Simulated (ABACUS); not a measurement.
BaF2: band-structure run (part 1 of 2)

- system: BaF2 (P6₃/mmc, 6 atoms in the cell)
- method: Kohn-Sham DFT of a periodic cell, LDA, GBRV ultrasoft 1.5 LDA, no spin polarisation (ABACUS 3.10.1)

The structure derives from a Materials Project entry. It belongs to a series of runs on one base structure; here: bands on the converged density.

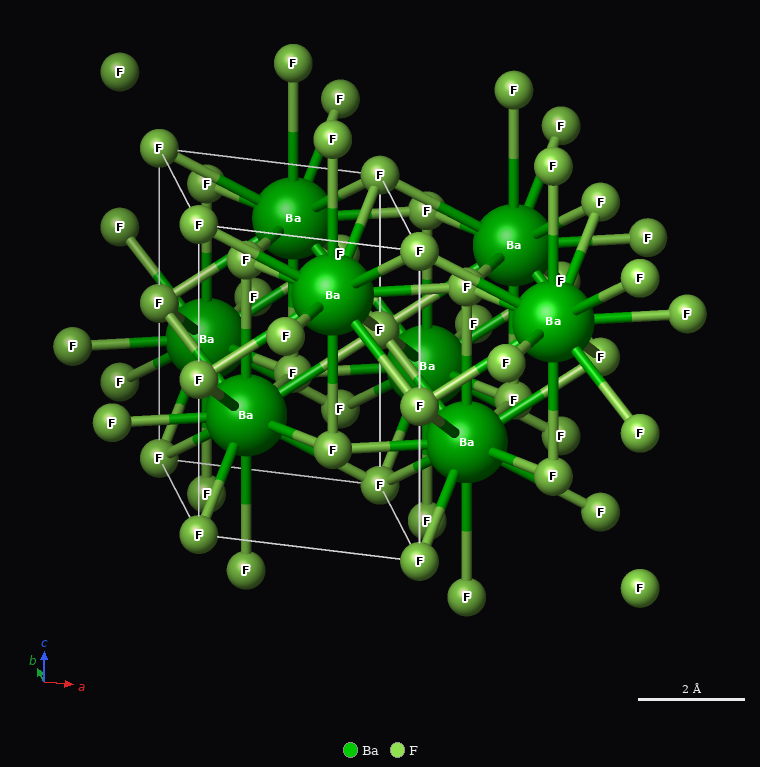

Figure 1. The structure (ball-and-stick view of the cell of the calculation, repeated 2 × 2 × 1, seen at an oblique angle; bonded neighbours outside the cell are drawn too). An atom can appear more than once, as a periodic image.

**Input**
```
INPUT_PARAMETERS
suffix              BaF2
calculation         nscf
basis_type          pw
pseudo_dir          ./
symmetry            -1
dft_functional      pz
ecutwfc             40.0
pseudo_rcut         10
nspin               1
nbands              35
ks_solver           dav
smearing_method     fd
smearing_sigma      0.00367493
scf_thr             1e-08
scf_nmax            100
mixing_type         broyden
mixing_beta         0.7
ecutrho             320.0
init_chg            file
pw_diag_thr         1e-07
out_band            1
kpar                4
```

**File STRU**
```
ATOMIC_SPECIES
Ba 137.3270 ba_lda_v1.uspp.F.UPF
F 18.9984 f_lda_v1.4.uspp.F.UPF

LATTICE_CONSTANT
1.8897261246

LATTICE_VECTORS
4.4553904700 0.0000000000 0.0000000000
-2.2276952350 3.8584813308 0.0000000000
0.0000000000 0.0000000000 6.2166700000

ATOMIC_POSITIONS
Direct

Ba
0.0
2
0.6666666667 0.3333333333 0.7500000000 1 1 1
0.3333333333 0.6666666667 0.2500000000 1 1 1

F
0.0
4
0.3333333333 0.6666666667 0.7500000000 1 1 1
0.6666666667 0.3333333333 0.2500000000 1 1 1
0.0000000000 0.0000000000 0.0000000000 1 1 1
0.0000000000 0.0000000000 0.5000000000 1 1 1
```

**File KPT**
```
K_POINTS
12
Line
0.00000000 0.00000000 0.00000000 6 // G
0.50000000 0.00000000 0.00000000 6 // M
0.33333333 0.33333333 0.00000000 6 // K
0.00000000 0.00000000 0.00000000 6 // G
0.00000000 0.00000000 0.50000000 6 // A
0.50000000 0.00000000 0.50000000 6 // L
0.33333333 0.33333333 0.50000000 6 // H
0.00000000 0.00000000 0.50000000 1 // A
0.50000000 0.00000000 0.50000000 6 // L
0.50000000 0.00000000 0.00000000 1 // M
0.33333333 0.33333333 0.00000000 6 // K
0.33333333 0.33333333 0.50000000 1 // H
```

Launch command:
```bash
OMP_NUM_THREADS=1 mpirun -np 4 abacus > log
```

**Log**
```
ABACUS v3.10.1

               Atomic-orbital Based Ab-initio Computation at UStc

 ------------------------------------------------------------------------------------

 READING GENERAL INFORMATION
                           global_out_dir = OUT.BaF2/
                           global_in_card = INPUT
                               pseudo_dir = ./
                              orbital_dir =
                                    DSIZE = 4
                                    GSIZE = 1

 READING UNITCELL INFORMATION
                                    ntype = 2
                  lattice constant (Bohr) = 1.88973
              lattice constant (Angstrom) = 1

 READING ATOM TYPE 1
                               atom label = Ba
                      L=0, number of zeta = 1
                      L=1, number of zeta = 1
                      L=2, number of zeta = 1
             number of atom for this type = 2

 READING ATOM TYPE 2
                               atom label = F
                      L=0, number of zeta = 1
                      L=1, number of zeta = 1
                      L=2, number of zeta = 1
             number of atom for this type = 4

                        TOTAL ATOM NUMBER = 6
DIRECT COORDINATES
    atom                   x                   y                   z     mag                  vx                  vy                  vz
taud_Ba1            0.6666666667        0.3333333333        0.7500000000  0.0000        0.0000000000        0.0000000000        0.0000000000
taud_Ba2            0.3333333333        0.6666666667        0.2500000000  0.0000        0.0000000000        0.0000000000        0.0000000000
taud_F1            0.3333333333        0.6666666667        0.7500000000  0.0000        0.0000000000        0.0000000000        0.0000000000
taud_F2            0.6666666667        0.3333333333        0.2500000000  0.0000        0.0000000000        0.0000000000        0.0000000000
taud_F3            0.0000000000        0.0000000000        0.0000000000  0.0000        0.0000000000        0.0000000000        0.0000000000
taud_F4            0.0000000000        0.0000000000        0.5000000000  0.0000        0.0000000000        0.0000000000        0.0000000000

                          Volume (Bohr^3) = 721.201
                             Volume (A^3) = 106.871

 Lattice vectors: (Cartesian coordinate: in unit of a_0)
             +4.45539                  +0                  +0
              -2.2277            +3.85848                  +0
                   +0                  +0            +6.21667
 Reciprocal vectors: (Cartesian coordinate: in unit of 2 pi/a_0)
            +0.224447           +0.129585                  -0
                   -0           +0.259169                  -0
                   +0                  -0           +0.160858
 The esolver type has been set to : ksdft_pw

                PAO radial cut off (Bohr) = 10

 Read in pseudopotential file is ba_lda_v1.uspp.F.UPF
                     pseudopotential type = US
          exchange-correlation functional = PZ
                 nonlocal core correction = 1
                        valence electrons = 10
                                     lmax = 3
                           number of zeta = 5
                     number of projectors = 7
                           L of projector = 0
                           L of projector = 0
                           L of projector = 1
                           L of projector = 1
                           L of projector = 2
                           L of projector = 2
                           L of projector = 3
                PAO radial cut off (Bohr) = 10

 Read in pseudopotential file is f_lda_v1.4.uspp.F.UPF
                     pseudopotential type = US
          exchange-correlation functional = PZ
                 nonlocal core correction = 0
                        valence electrons = 7
                                     lmax = 1
                           number of zeta = 2
                     number of projectors = 4
                           L of projector = 0
                           L of projector = 0
                           L of projector = 1
                           L of projector = 1
     initial pseudo atomic orbital number = 42

 SETUP THE ELECTRONS NUMBER
            electron number of element Ba = 10
      total electron number of element Ba = 20
             electron number of element F = 7
       total electron number of element F = 28
            AUTOSET number of electrons:  = 48
                           occupied bands = 24
                                   NBANDS = 35
                                   NLOCAL = 54

%%%%%%%%%%%%%%%%%%%%%%%%%%%%%%%%%%%%%%%%%%%%%%%%%%%%%%%%%%%%%%%%%%%%%%%%%%%%%%%%%%%%%%%%%%%%%%%%%%%%%%%%%%
 Warning: the number of valence electrons in pseudopotential > 2 for Ba: [Xe] 6s2
 Pseudopotentials with additional electrons can yield (more) accurate outcomes, but may be less efficient.
 If you're confident that your chosen pseudopotential is appropriate, you can safely ignore this warning.
%%%%%%%%%%%%%%%%%%%%%%%%%%%%%%%%%%%%%%%%%%%%%%%%%%%%%%%%%%%%%%%%%%%%%%%%%%%%%%%%%%%%%%%%%%%%%%%%%%%%%%%%%%

 SETUP THE PLANE WAVE BASIS
 energy cutoff for charge/potential (unit:Ry) = 160
            fft grid for charge/potential = [ 36, 36, 48 ]
                        fft grid division = [ 1, 1, 1 ]
        big fft grid for charge/potential = [ 48, 48, 72 ]
                                     nbxx = 165888
                                     nrxx = 62208

 SETUP PLANE WAVES FOR CHARGE/POTENTIAL
                    number of plane waves = 24587
                         number of sticks = 769

 PARALLEL PW FOR CHARGE/POTENTIAL
     PROC   COLUMNS(POT)             PW
        1            769          24587
 --------------- sum -------------------
        1            769          24587
                            number of |g| = 1200
                                  max |g| = 14.4474
                                  min |g| = 0

 energy cutoff for dense charge/potential (unit:Ry) = 320
      fft grid for dense charge/potential = [ 48, 48, 72 ]
                                     nrxx = 165888

 SETUP PLANE WAVES FOR dense CHARGE/POTENTIAL
                    number of plane waves = 69709
                         number of sticks = 1555

 PARALLEL PW FOR dense CHARGE/POTENTIAL
     PROC   COLUMNS(POT)             PW
        1           1555          69709
 --------------- sum -------------------
        1           1555          69709
                            number of |g| = 3076
                                  max |g| = 28.9414
                                  min |g| = 0

----------- Double Check Mixing Parameters Begin ------------
mixing_type: broyden
mixing_beta: 0.7
mixing_gg0: 1
mixing_gg0_min: 0.1
mixing_ndim: 8
----------- Double Check Mixing Parameters End ------------

 SETUP K-POINTS
                                    nspin = 1
                                   nkstot = 57
K-POINTS DIRECT COORDINATES
 KPOINTS    DIRECT_X    DIRECT_Y    DIRECT_Z  WEIGHT
       1  0.00000000  0.00000000  0.00000000  1.0000
       2  0.08333333  0.00000000  0.00000000  1.0000
       3  0.16666667  0.00000000  0.00000000  1.0000
       4  0.25000000  0.00000000  0.00000000  1.0000
       5  0.33333333  0.00000000  0.00000000  1.0000
       6  0.41666667  0.00000000  0.00000000  1.0000
       7  0.50000000  0.00000000  0.00000000  1.0000
       8  0.47222222  0.05555555  0.00000000  1.0000
       9  0.44444444  0.11111111  0.00000000  1.0000
      10  0.41666666  0.16666666  0.00000000  1.0000
      11  0.38888889  0.22222222  0.00000000  1.0000
      12  0.36111111  0.27777778  0.00000000  1.0000
      13  0.33333333  0.33333333  0.00000000  1.0000
      14  0.27777778  0.27777778  0.00000000  1.0000
      15  0.22222222  0.22222222  0.00000000  1.0000
      16  0.16666666  0.16666666  0.00000000  1.0000
      17  0.11111111  0.11111111  0.00000000  1.0000
      18  0.05555555  0.05555555  0.00000000  1.0000
      19  0.00000000  0.00000000  0.00000000  1.0000
      20  0.00000000  0.00000000  0.08333333  1.0000
      21  0.00000000  0.00000000  0.16666667  1.0000
      22  0.00000000  0.00000000  0.25000000  1.0000
      23  0.00000000  0.00000000  0.33333333  1.0000
      24  0.00000000  0.00000000  0.41666667  1.0000
      25  0.00000000  0.00000000  0.50000000  1.0000
      26  0.08333333  0.00000000  0.50000000  1.0000
      27  0.16666667  0.00000000  0.50000000  1.0000
      28  0.25000000  0.00000000  0.50000000  1.0000
      29  0.33333333  0.00000000  0.50000000  1.0000
      30  0.41666667  0.00000000  0.50000000  1.0000
[... 27 further k points ...]

           k-point number in this process = 15
       minimum distributed K point number = 14

[... K-POINTS CARTESIAN COORDINATES: 15 rows ...]

[... K-POINTS DIRECT COORDINATES: 15 rows ...]

 SETUP PLANE WAVES FOR WAVE FUNCTIONS
     energy cutoff for wavefunc (unit:Ry) = 40
              fft grid for wave functions = [ 36, 36, 48 ]
                    number of plane waves = 3871
                         number of sticks = 223

 PARALLEL PW FOR WAVE FUNCTIONS
     PROC   COLUMNS(POT)             PW
        1            223           3871
 --------------- sum -------------------
        1            223           3871

 SETUP NONLOCAL PSEUDOPOTENTIALS IN PLANE WAVE BASIS
 Ba non-local projectors:
 projector 1 L=0
 projector 2 L=0
 projector 3 L=1
 projector 4 L=1
 projector 5 L=2
 projector 6 L=2
 projector 7 L=3
 F non-local projectors:
 projector 1 L=0
 projector 2 L=0
 projector 3 L=1
 projector 4 L=1
      TOTAL NUMBER OF NONLOCAL PROJECTORS = 82

 Init Non-Local PseudoPotential table :
 Init Non-Local-Pseudopotential done.

                                     npwx = 3125
```
